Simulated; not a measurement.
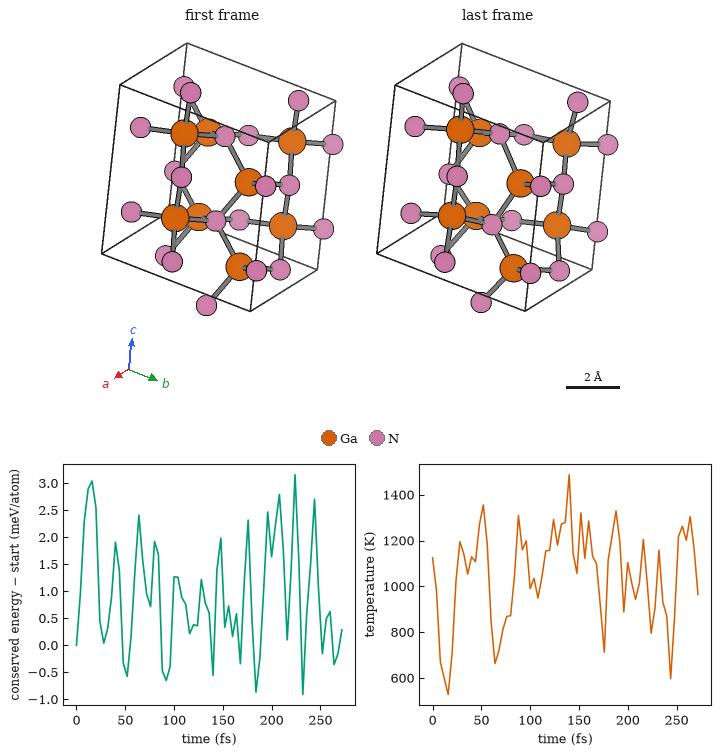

A Born-Oppenheimer molecular dynamics run of a 16-atom cell of GaN (set up in P6_3mc), 272 fs long. A ball-and-stick model of the reduced simulation cell, seen slightly off an axis. Bonds to atoms that aren't drawn are left out. Lengths and directions refer to the drawn axes.

Level of theory: DFT PBE, scalar-relativistic, plane waves, PAW. Set-up: plane-wave cutoff 420 eV; k-point mesh 2 × 2 × 2; Fermi-Dirac smearing 0.103 eV; volume 1.04 times that of the reference cell; Langevin thermostat and barostat (NPT); set temperature 1200 K; time step 4 fs; friction 0.02 per fs; target pressure 10 GPa.

Input file:
```yaml
crystal:
  lattice:
    - [-1.6109232801, -2.7902009682, -5.2339814801]
    - [-1.6109232801, -2.7902009682, 5.2339814801]
    - [-3.2218465602, 5.5804019364, 0.0]
  atoms:
    - { symbol: Ga, position: [0.3333333333, 0.3333333333, 0.1666666667] }
    - { symbol: Ga, position: [0.3333333333, 0.3333333333, 0.6666666667] }
    - { symbol: Ga, position: [0.8333333333, 0.8333333333, 0.1666666667] }
    - { symbol: Ga, position: [0.8333333333, 0.8333333333, 0.6666666667] }
    - { symbol: Ga, position: [0.9166666667, 0.4166666667, 0.8333333333] }
    - { symbol: Ga, position: [0.9166666667, 0.4166666667, 0.3333333333] }
    - { symbol: Ga, position: [0.4166666667, 0.9166666667, 0.8333333333] }
    - { symbol: Ga, position: [0.4166666667, 0.9166666667, 0.3333333333] }
    - { symbol: "N", position: [0.1458333333, 0.5208333333, 0.1666666667] }
    - { symbol: "N", position: [0.1458333333, 0.5208333333, 0.6666666667] }
    - { symbol: "N", position: [0.6458333333, 0.0208333333, 0.1666666667] }
    - { symbol: "N", position: [0.6458333333, 0.0208333333, 0.6666666667] }
    - { symbol: "N", position: [0.7291666667, 0.6041666667, 0.8333333333] }
    - { symbol: "N", position: [0.7291666667, 0.6041666667, 0.3333333333] }
    - { symbol: "N", position: [0.2291666667, 0.1041666667, 0.8333333333] }
    - { symbol: "N", position: [0.2291666667, 0.1041666667, 0.3333333333] }
basis:
  ecutwfc: 420
kpoints:
  mp_grid: { grid: [2, 2, 2], shift: [0.5, 0.5, 0.5] }
hamiltonian:
  xc: pbe
scf:
  occupations: { method: fermi_dirac, width: 0.1034 }
  lower_state_search: "off"
  convergence: { dr2_threshold: 1.0e-07 }
output:
  forces: true
  stress: true
md:
  timestep: 4.0
  n_steps: 68
  ensemble: npt_langevin
  temperature: 1200.0
  initial_velocities: maxwell_boltzmann
  seed: 8681
  friction: 0.02
  pressure: 10.0
```

Run as
```bash
dft run input.yaml --threads 4 --pin off --max-ram 5120MiB --backend cpu --events-out ev --progress --plain --runs-dir out
```

**How well is the energy conserved, and can the run be trusted?**

The conserved quantity stays between −0.91 and 3.2 meV per atom of its start. A straight-line fit has a slope that amounts to −0.31 meV per atom over 272 fs (0.2 % of the mean kinetic energy), and the ripple about it is 3.8 % of the kinetic energy's fluctuation. With a drift under 2 % and a ripple under 7 %, the integration is accurate. The time step of 4 fs is long for the fastest vibrations here (lightest element nitrogen). Over the second half the temperature averages 1081 K (spread ±190 K). The potential energy in the second half lies on average 122 meV per atom above the first frame. The mean pressure there is 7.1 GPa. The volume ends −0.8 % from the start.

Cost: 4.7 min on 4 threads of Arm Neoverse N1, on a shared host, peak memory 0.71 GiB.
